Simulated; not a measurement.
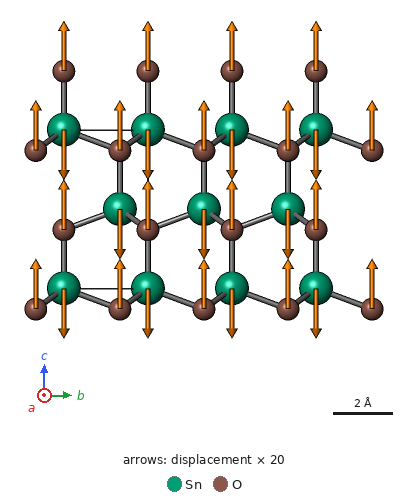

A relaxation of crystalline SnO (a generated structure, set up in P6_3mc) (coarse preliminary run). The starting structure is drawn; orange arrows show the displacements (the part carried along by the change of the cell is left out), magnified 20 times.

Style: ball-and-stick. Shown: the cell of the calculation, repeated 1 × 3 × 1 with one cell outlined, along the a axis.

Case: Co → Sn on all its sites, cell and atoms relaxed.

These are results of DFT r2SCAN, scalar-relativistic, plane waves, PAW, not measurements.

Input
```yaml
crystal:
  lattice:
    - [3.3392919421, 0.0, 0.0]
    - [-1.6696459711, 2.8919116525, 0.0]
    - [0.0, 0.0, 5.4556313777]
  atoms:
    - { symbol: Sn, position: [0.0, 0.0, 0.0033049932] }
    - { symbol: Sn, position: [0.3333333333, 0.6666666667, 0.5033027443] }
    - { symbol: O, position: [0.0, 0.0, 0.3716976593] }
    - { symbol: O, position: [0.3333333333, 0.6666666667, 0.8716956031] }
basis:
  ecutwfc: 500
kpoints:
  mp_grid: { grid: [6, 6, 4] }
hamiltonian:
  xc: r2scan
scf:
  occupations: { method: gaussian, width: 0.1 }
output:
  forces: true
  stress: true
  eigenvalues: true
relax:
  adjacent_minimum: "off"
  f_tol: 0.05
  max_steps: 60
  cell: { stress_tol: 0.5 }
```

Command:
```bash
dft run input.yaml --threads 1 --pin off --max-ram 2560MiB --backend cpu --events-out ev --progress --plain --runs-dir out
```

Describe the change and its energy.

The largest moves relative to the cell, 0.087 Å, are those of Sn1, Sn2, O3 and O4. Sn1 goes along −c. By element the largest moves are Sn 0.087 Å, O 0.087 Å. The volume changes by +63.5 %, with a = b 3.339 → 3.298 Å (−1.2 %), c 5.456 → 9.146 Å (+67.6 %). Some distances before and after: Sn1–O3 2.010 → 3.544 Å, Sn1–O4 2.057 → 2.165 Å. Bonds break, among them: Sn1–O3 (2.01 → 3.54 Å), Sn2–O4 (2.01 → 3.54 Å). Bond angles that change, for instance: Sn1–O4–Sn1 108.5° → 99.2°, O4–Sn1–O4 108.5° → 99.2°. The space group stays P6_3mc (No. 186). After 19 accepted moves (22 points after the start) the energy has fallen by 1194 meV per atom. The largest force component goes from 0.18 to 0.011 eV/Å. Pressure: 61.56 GPa at the start and 0.10 GPa at the end. The SCF was repeated 3 times at an unchanged geometry on a basis and grid sized afresh for the cell, which shifted the energy by 61.4 meV per atom at most. Cost: 2.9 min on 1 thread of Arm Neoverse V2, on a shared host, peak memory 0.51 GiB.
